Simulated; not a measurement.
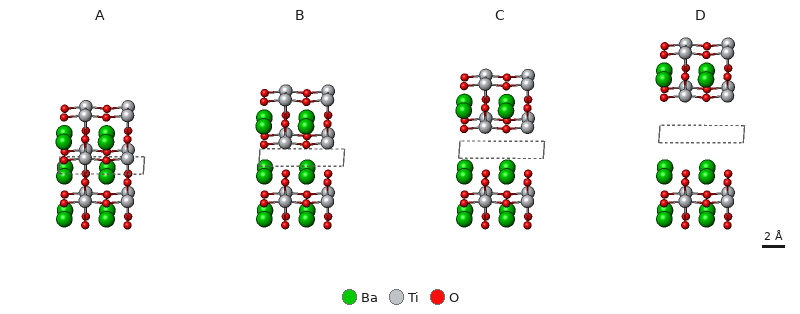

A scan of solid BaTiO$_{3}$ (Amm2) along one coordinate. Style: ball-and-stick. Shown: the layers on both sides of the dashed plane, from the side, nearly along that plane.

Level of theory: DFT PBE, scalar-relativistic, plane waves, PAW. Set-up: plane-wave cutoff 420 eV; k-point mesh 7 × 7 × 3; occupations gaussian; smearing width 0.05 eV; no spin polarisation. Energies (free energies at the smearing named) are counted from the relaxed crystal.

> What is being scanned?

The crystal is pulled apart rigidly along the normal of the (0 1 1) plane of the conventional cell, at a cut between a plane of Ba/O below and one of O/Ti above, 1.95 Å apart. In the frames the opening is 0.00 Å (A), 1.50 Å (B), 3.00 Å (C), 6.00 Å (D). One cut stands in each cell, which starts 12.3 Å high; nothing is relaxed, and the dashed outline marks the cut. Their energies are 0.000 J/m², 1.305 J/m², 1.950 J/m², 2.312 J/m².

Timing: 9 of the runs behind this (PBE single point; inputs of 15 atoms) needed 55 s to 2.3 min of wall time each (median 77 s), on 2 threads of Intel Xeon at 2.5 GHz (Skylake/Cascade Lake). The hosts were shared with other jobs. The program was a development build.
